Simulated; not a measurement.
Cell and atoms:

```
Sn Te
1.0
     4.90265    0.00000    0.00000
     0.00000    4.90265    0.00000
     0.00000    0.00000    6.64451
Sn Te
2 2
Direct
  0.00000 0.00000 0.00000
  0.50000 0.50000 0.50000
  0.50000 0.00000 0.25000
  0.00000 0.50000 0.75000
```

> Before looking at a picture, describe the arrangement of atoms.

The material is SnTe. Space group I-4m2 (No. 119), lattice body-centred tetragonal. Content of the cell: 2 Sn, 2 Te (Z = 2). Each Sn atom is coordinated by four Te in a tetrahedral arrangement at 2.96 Å. Te bonds to four Sn in a tetrahedral arrangement at 2.96 Å. The bonds build a three-dimensional framework.

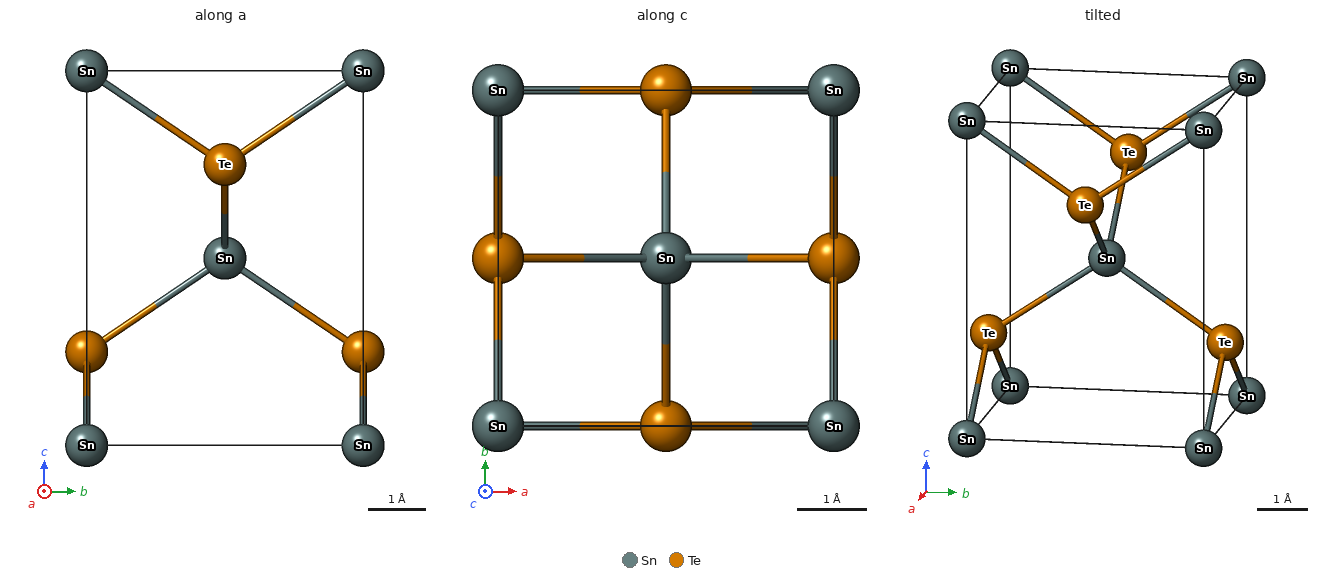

Structure drawing (ball-and-stick), viewed along the a axis, along the c axis and slightly off an axis. The edges of the conventional unit cell are marked.

Its origin is a structure listed in the Materials Project. The cell was then strained or its atoms displaced on purpose. It was run through an electronic-structure code as a DFT input.

At this level of theory the cell isn't at rest (compressed, at 5 GPa), so its distances can differ from those at equilibrium, the more so the softer the solid.

The PBE single point behind this (2 atoms in its input) needed 7.5 s (wall time) on one thread (processor not recorded). The program was a development build.
